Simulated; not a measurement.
System: Te3Pt2.

```
CELL_PARAMETERS angstrom
4.02043 0.00000 0.00000
-2.01022 3.48180 0.00000
0.00000 0.00000 49.96594
ATOMIC_POSITIONS crystal
Te 0.00000 0.00000 0.14253
Te 0.66667 0.33333 0.47586
Te 0.33333 0.66667 0.80919
Te 0.66667 0.33333 0.19081
Te 0.33333 0.66667 0.52414
Te 0.00000 0.00000 0.85747
Te 0.00000 0.00000 0.03875
Te 0.66667 0.33333 0.37209
Te 0.33333 0.66667 0.70542
Te 0.66667 0.33333 0.29458
Te 0.33333 0.66667 0.62791
Te 0.00000 0.00000 0.96125
Te 0.00000 0.00000 0.24569
Te 0.66667 0.33333 0.57902
Te 0.33333 0.66667 0.91236
Te 0.66667 0.33333 0.08764
Te 0.33333 0.66667 0.42098
Te 0.00000 0.00000 0.75431
Pt 0.33333 0.66667 0.01439
Pt 0.00000 0.00000 0.34772
Pt 0.66667 0.33333 0.68105
Pt 0.33333 0.66667 0.31895
Pt 0.00000 0.00000 0.65228
Pt 0.66667 0.33333 0.98561
Pt 0.33333 0.66667 0.11543
Pt 0.00000 0.00000 0.44876
Pt 0.66667 0.33333 0.78209
Pt 0.33333 0.66667 0.21791
Pt 0.00000 0.00000 0.55124
Pt 0.66667 0.33333 0.88457
```

Space group R-3m.

Computed with an electronic-structure code, DFT PBE+D3(BJ), scalar-relativistic, plane waves, PAW.

### Predict the valence pseudo-density and electron localisation function between the atoms.

Te–Pt (2.69 Å): the density is about 0.49 e/Å³ at the midpoint; the ELF is about 0.50 at the midpoint.

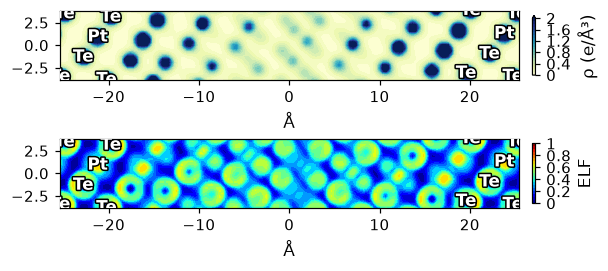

Computed valence pseudo-density and electron localisation function on the (111) plane of the conventional cell, in this order. Atoms just off the plane (Te, 0.3 Å away and Pt, 0.3 Å away) can leave unmarked features too.

The density is the valence pseudo-density of a PAW calculation; it isn't the true density close to the nuclei.

The PBE+D3(BJ) cell relaxation behind this (10 atoms in its input) needed 19 min of wall time on 2 threads of Arm Neoverse V1, with a peak memory of 2.7 GiB. Launch command: `dft run input.yaml --threads 2 --pin off --max-ram 5120MiB --backend cpu --events-out ev --progress --plain --runs-dir out`. The host was shared, and the program was a development build.
